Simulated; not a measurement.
**Geometry relaxation of AlCu$_{3}$ (part 2 of 2)**

AlCu$_{3}$ (Pmmn, 8 atoms in the cell); DFT PBE, scalar-relativistic, plane waves, PAW, no spin polarisation; cutoff 420 eV, 8×8×8 k-mesh, Gaussian smearing of 0.1 eV. The structure derives from a Materials Project entry.

Geometry of the input (Å; fractional positions):
```
4.1725  0.0000  0.0000
0.0000  5.1070  0.0000
0.0000  0.0000  4.5117
Al 0.0000  0.0000  0.6611
Al 0.5000  0.5000  0.3389
Cu 0.0000  0.5000  0.6627
Cu 0.5000  0.0000  0.3373
Cu 0.0000  0.2509  0.1601
Cu 0.0000  0.7491  0.1601
Cu 0.5000  0.2491  0.8399
Cu 0.5000  0.7509  0.8399
```

```
basis re-selected at this cell: Δ(F+E_penalty+E_count) = -2.147e-3 eV, ΔP = -0.014 GPa vs the last step (what re-selecting the basis moved, of the pressure what is left beyond the Pulay correction that the steps carried, after the strain that the cell walked since its last selection, with what the two solves' SCF thresholds leave and, on support functions, any second-order correction that the steps lacked; it is no measure of the basis error at this ecutwfc). This SCF's stress stands 2.61e-2 GPa from its target on what of the cell is left free (relax.cell.stress_tol is 5.00e-2 GPa) and its largest allowed force component is 2.44e-3 eV/Å (relax.f_tol is 5.00e-3 eV/Å): within both
SCF converged after 6 iterations
Free energy (F): -40827.599925 eV
Harris-Foulkes:  -40827.599925 eV  (|F-HF|=0.00e0)
Internal energy: -40827.588028 eV  (E = F + TS)
E sigma→0 (E₀):  -40827.593976 eV
Entropy (-TS):   -0.011898 eV (-1.487 meV/atom)
Fermi energy:    14.717078 eV
--- Per-component energies (eV) ---
  E_band       = -2380.185893
  E_kinetic    = 1846.841228
  E_local      = -28231.323150  (includes V_loc(G=0)·N_el)
  E_nonlocal   = 2349.955790
  E_hartree    = 12557.507185
  E_xc         = -619.540237
  E_vxc        = -755.038052  (∫ρ·V_xc dr)
  E_paw        = -10904.897082  (= ΣΔE_a)
  E_vpaw       = -2705.636828  (= ΣTr[D̂ρ^β])
  E_aug_tail   = 0.001595  (compensation charges beyond the density's cutoff)
  E_ewald      = -17826.133357
  E_smearing   = -0.011898  (= −TS)
  E_closure    = 0.000000  (closes the sum)
  Σ components = -40827.599925   (vs F -40827.599925, Δ=0.00e0)
--- Forces (eV/Å), atoms counted from 1 ---
  atom   1  Al    -0.00000000     0.00000000    -0.00229070
  atom   2  Al     0.00000000     0.00000000     0.00229070
  atom   3  Cu     0.00000000     0.00000000     0.00101260
  atom   4  Cu    -0.00000000     0.00000000    -0.00101260
  atom   5  Cu    -0.00000000     0.00009440    -0.00244351
  atom   6  Cu    -0.00000000    -0.00009440    -0.00244351
  atom   7  Cu     0.00000000    -0.00009440     0.00244351
  atom   8  Cu     0.00000000     0.00009440     0.00244351
  max |Σ_I F_I| component: 6.94e-18 eV/Å
--- Stress (GPa, compression-positive) ---
       -0.026101       0.000000       0.000000
        0.000000      -0.005839      -0.000000
        0.000000      -0.000000       0.023855
  P = ⅓ Tr σ = -0.0027 GPa (-0.027 kbar)
--- Band table (eV; the first three rows and the last of 125) ---
  k-point 0: bands = ["-98.3227", "-98.3200", "-98.3113", "-98.3104", "-98.3103", "-98.3067", "-55.7234", "-55.7226", "-55.7188", "-55.7116", "-55.7015", "-55.7003", "-55.6964", "-55.6939", "-55.6828", "-55.6791", "-55.6725", "-55.6722", "-55.6666", "-55.6601", "-55.6388", "-55.6335", "-55.6321", "-55.6315", "4.3343", "8.5492", "9.0416", "9.7534", "9.9837", "10.1486", "10.2656", "10.2922", "10.4294", "10.4497", "10.5305", "10.7185", "10.8704", "11.0135", "11.1687", "11.2137", "11.2661", "11.4334", "11.4732", "11.5272", "11.5953", "11.7886", "11.8880", "11.9462", "12.0911", "12.1311", "12.1617", "12.2646", "12.2908", "12.3411", "12.3599", "12.5036", "12.5981", "13.1382", "13.5058", "14.3888", "16.2656", "17.8808", "18.2764", "18.6099", "18.6715", "19.1058", "19.1225", "19.8836", "20.4261", "20.6781", "21.0198", "22.1859"]
  k-point 1: bands = ["-98.3225", "-98.3200", "-98.3116", "-98.3104", "-98.3101", "-98.3067", "-55.7250", "-55.7224", "-55.7184", "-55.7109", "-55.7012", "-55.7006", "-55.6964", "-55.6936", "-55.6819", "-55.6786", "-55.6726", "-55.6725", "-55.6666", "-55.6598", "-55.6395", "-55.6343", "-55.6321", "-55.6315", "4.4502", "8.4752", "9.1153", "9.4389", "9.9531", "10.1541", "10.2808", "10.4186", "10.4285", "10.4422", "10.5441", "10.6952", "10.8574", "10.9950", "11.1867", "11.1918", "11.2928", "11.4526", "11.4604", "11.4933", "11.6561", "11.7249", "11.7859", "11.8827", "11.9424", "12.0790", "12.1030", "12.2773", "12.3371", "12.3582", "12.5181", "12.5926", "12.7229", "12.8839", "13.4909", "15.3232", "16.3016", "16.8355", "17.0787", "18.8790", "19.2381", "19.4289", "19.5442", "19.8271", "20.2071", "20.6562", "21.0259", "23.0293"]
  k-point 2: bands = ["-98.3220", "-98.3201", "-98.3122", "-98.3104", "-98.3099", "-98.3067", "-55.7271", "-55.7232", "-55.7175", "-55.7090", "-55.7014", "-55.7010", "-55.6964", "-55.6926", "-55.6799", "-55.6772", "-55.6735", "-55.6725", "-55.6667", "-55.6590", "-55.6412", "-55.6361", "-55.6321", "-55.6314", "4.7937", "7.9776", "9.1353", "9.3223", "9.9432", "10.0618", "10.2465", "10.4042", "10.4191", "10.5498", "10.6455", "10.7548", "10.8004", "11.0111", "11.1325", "11.2373", "11.2746", "11.4051", "11.4163", "11.4445", "11.5147", "11.7543", "11.8042", "11.8620", "11.9350", "12.0311", "12.0471", "12.1967", "12.3057", "12.4050", "12.5532", "12.5704", "12.6027", "13.4574", "13.6439", "15.7296", "15.7901", "16.2893", "16.9819", "17.8855", "19.1413", "19.5762", "19.5992", "20.0426", "20.2834", "22.0366", "22.2410", "23.3920"]
  k-point 124: bands = ["-98.3200", "-98.3200", "-98.3104", "-98.3104", "-98.3102", "-98.3102", "-55.7335", "-55.7335", "-55.7006", "-55.7006", "-55.6961", "-55.6961", "-55.6899", "-55.6899", "-55.6821", "-55.6821", "-55.6759", "-55.6759", "-55.6591", "-55.6591", "-55.6453", "-55.6453", "-55.6365", "-55.6365", "8.2622", "8.2622", "8.8902", "8.8902", "9.2176", "9.2176", "9.6800", "9.6800", "10.6383", "10.6383", "10.7607", "10.7607", "10.9397", "10.9397", "11.1491", "11.1491", "11.2165", "11.2165", "11.4005", "11.4005", "11.5491", "11.5491", "11.7943", "11.7943", "11.7973", "11.7973", "12.3557", "12.3557", "12.4347", "12.4347", "12.4406", "12.4406", "12.5301", "12.5301", "12.8018", "12.8018", "12.8786", "12.8786", "21.2755", "21.2755", "21.6791", "21.6791", "22.2679", "22.2679", "22.4285", "22.4285", "24.2348", "24.2348"]
--- Relaxed structure (4 steps of the walk, 4 accepted, 1 SCFs on fresh bases) ---
  F+E_penalty+E_count = -40827.59992529 eV   max|allowed force component| = 2.444e-3 eV/Å   (the final SCF, on the basis selected at the relaxed cell)
  cell:  # Å, volume = 100.0219 Å³
    - [4.237586356975819, -7.455182884150045e-34, -2.104992008530932e-33]
    - [-9.124893411236026e-34, 5.200445642669033, -4.025688269662953e-34]
    - [-2.2761158544796715e-33, -3.5564318198993882e-34, 4.538745146199409]
  atoms:
    - { symbol: Al, position: [1.9328422506967807e-34, -5.345529420184391e-51, 0.6655731837200749] }
    - { symbol: Al, position: [0.5, 0.5, 0.33442681627992504] }
    - { symbol: Cu, position: [-6.317811773517546e-34, 0.5, 0.6667403486129795] }
    - { symbol: Cu, position: [0.5, -1.6036588260553174e-50, 0.3332596513870204] }
    - { symbol: Cu, position: [2.163632003366089e-34, 0.25095937808497526, 0.16474680421712162] }
    - { symbol: Cu, position: [2.394425196107983e-34, 0.749040621915025, 0.16474680421712162] }
    - { symbol: Cu, position: [0.5, 0.24904062191502485, 0.8352531957828784] }
    - { symbol: Cu, position: [0.5, 0.7509593780849753, 0.8352531957828784] }
```

### Trajectory as extended XYZ (Å, eV, eV/Å), 5 frames, from step=1 to step=5
```
8
Lattice="4.1725 0.0000 0.0000 0.0000 5.1070 0.0000 0.0000 0.0000 4.5117" Properties=species:S:1:pos:R:3:forces:R:3 step=1 energy=-40827.52789 pressure_GPa=5.79
Al    0.0000    0.0000    2.9827    0.0000   0.0000   0.0268
Al    2.0863    2.5535    1.5290    0.0000   0.0000  -0.0268
Cu    0.0000    2.5535    2.9898    0.0000   0.0000   0.0228
Cu    2.0863    0.0000    1.5219    0.0000   0.0000  -0.0228
Cu    0.0000    1.2816    0.7222    0.0000   0.0025   0.0595
Cu    0.0000    3.8255    0.7222    0.0000  -0.0025   0.0595
Cu    2.0863    1.2720    3.7895    0.0000  -0.0025  -0.0595
Cu    2.0863    3.8351    3.7895    0.0000   0.0025  -0.0595
8
Lattice="4.2074 0.0000 0.0000 0.0000 5.1460 0.0000 0.0000 0.0000 4.5397" Properties=species:S:1:pos:R:3:forces:R:3 step=2 energy=-40827.58270 pressure_GPa=2.43
Al    0.0000    0.0000    3.0038    0.0000   0.0000   0.0262
Al    2.1037    2.5730    1.5358    0.0000   0.0000  -0.0262
Cu    0.0000    2.5730    3.0110    0.0000   0.0000   0.0207
Cu    2.1037    0.0000    1.5286    0.0000   0.0000  -0.0207
Cu    0.0000    1.2917    0.7298    0.0000  -0.0002   0.0450
Cu    0.0000    3.8543    0.7298    0.0000   0.0002   0.0450
Cu    2.1037    1.2813    3.8098    0.0000   0.0002  -0.0450
Cu    2.1037    3.8647    3.8098    0.0000  -0.0002  -0.0450
8
Lattice="4.2354 0.0000 0.0000 0.0000 5.1811 0.0000 0.0000 0.0000 4.5541" Properties=species:S:1:pos:R:3:forces:R:3 step=3 energy=-40827.59656 pressure_GPa=0.12
Al    0.0000    0.0000    3.0191    0.0000   0.0000   0.0213
Al    2.1177    2.5905    1.5350    0.0000   0.0000  -0.0213
Cu    0.0000    2.5905    3.0257    0.0000   0.0000   0.0174
Cu    2.1177    0.0000    1.5284    0.0000   0.0000  -0.0174
Cu    0.0000    1.3006    0.7387    0.0000  -0.0015   0.0234
Cu    0.0000    3.8804    0.7387    0.0000   0.0015   0.0234
Cu    2.1177    1.2899    3.8154    0.0000   0.0015  -0.0234
Cu    2.1177    3.8912    3.8154    0.0000  -0.0015  -0.0234
8
Lattice="4.2376 0.0000 0.0000 0.0000 5.2004 0.0000 0.0000 0.0000 4.5387" Properties=species:S:1:pos:R:3:forces:R:3 step=4 energy=-40827.59778 pressure_GPa=0.01
Al    0.0000    0.0000    3.0209    0.0000   0.0000  -0.0023
Al    2.1188    2.6002    1.5179    0.0000   0.0000   0.0023
Cu    0.0000    2.6002    3.0262    0.0000   0.0000   0.0009
Cu    2.1188    0.0000    1.5126    0.0000   0.0000  -0.0009
Cu    0.0000    1.3051    0.7477    0.0000   0.0001  -0.0024
Cu    0.0000    3.8953    0.7477    0.0000  -0.0001  -0.0024
Cu    2.1188    1.2951    3.7910    0.0000  -0.0001   0.0024
Cu    2.1188    3.9053    3.7910    0.0000   0.0001   0.0024
8
Lattice="4.2376 0.0000 0.0000 0.0000 5.2004 0.0000 0.0000 0.0000 4.5387" Properties=species:S:1:pos:R:3:forces:R:3 step=5 energy=-40827.59993 pressure_GPa=-0.00
Al    0.0000    0.0000    3.0209    0.0000   0.0000  -0.0023
Al    2.1188    2.6002    1.5179    0.0000   0.0000   0.0023
Cu    0.0000    2.6002    3.0262    0.0000   0.0000   0.0010
Cu    2.1188    0.0000    1.5126    0.0000   0.0000  -0.0010
Cu    0.0000    1.3051    0.7477    0.0000   0.0001  -0.0024
Cu    0.0000    3.8953    0.7477    0.0000  -0.0001  -0.0024
Cu    2.1188    1.2951    3.7910    0.0000  -0.0001   0.0024
Cu    2.1188    3.9053    3.7910    0.0000   0.0001   0.0024
```

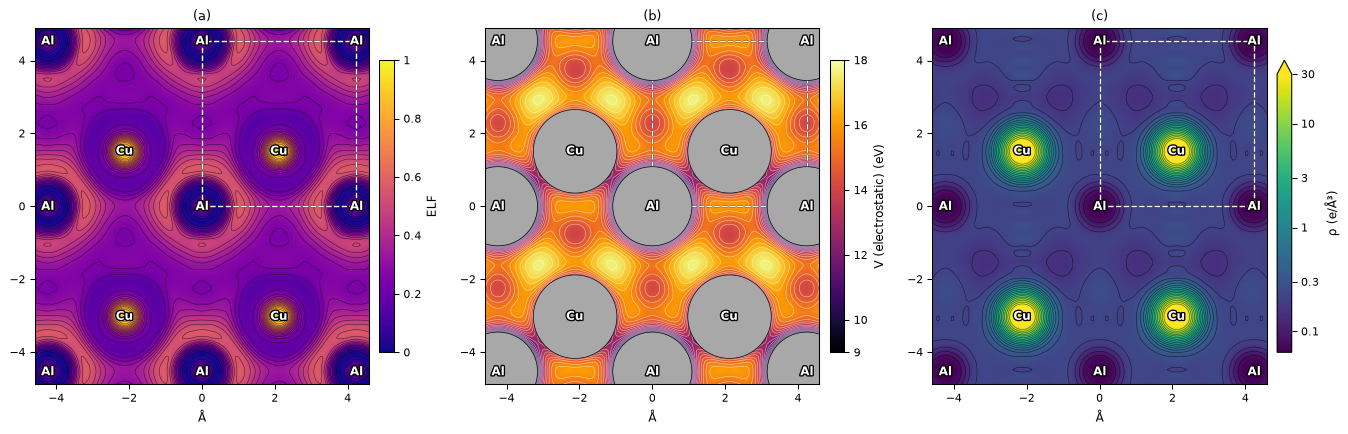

Figure 1. (a) electron localisation function; (b) electrostatic potential energy of an electron; (c) valence charge density (pseudo) on the (010) plane of the conventional cell. Grey discs, where drawn, cover atomic cores. Atoms in the plane: Al and Cu. Al–Cu (2.60 Å): ρ is about 0.26 e/Å³ halfway; the ELF is about 0.40 at the midpoint (metallic bonding. Away from the nuclei the density in this plane falls to 0.14 e/Å³ at its lowest. The strong features right at Cu lie inside the PAW spheres (semicore, d or f shells) and say nothing about bonding. Outside the cores the potential energy rises away from the atoms and is highest about 1.7 Å from the nearest atoms; outside the discs it spans about 8 eV, and its zero is arbitrary. The fields are those of the smooth PAW valence density.

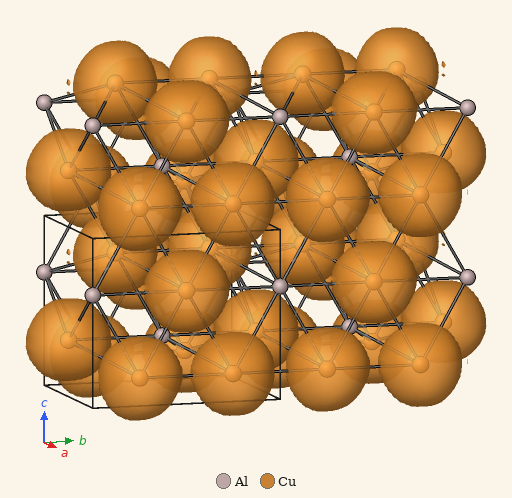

Figure 2. Isosurface of the valence electron density at 0.3 e/Å³ (orange), seen slightly off an axis. Sticks mark near contacts. The outline is the cell set on symmetry axes. At this value the density breaks into separate islands; it holds about 90 % of the electrons treated as valence (semicore included). It is pinched off along the Cu–Cu (2.59 Å) and Al–Cu (2.60 Å) contacts. On the grid the lowest density along these lines, outside the cores, is 0.25 e/Å³ (Cu–Cu, 2.59 Å) and 0.23 e/Å³ (Al–Cu, 2.60 Å).

Cost: a run of the PBE cell relaxation behind this (8 atoms in its input) took 3.1 min of wall time on 2 threads of Intel Xeon at 2.7 GHz, with a peak memory of 0.91 GiB. The command was `dft run input.yaml --threads 2 --pin off --max-ram 5120MiB --backend cpu --events-out ev --progress --plain --runs-dir out`. The host was shared, so the time is rough. The program was a development build.
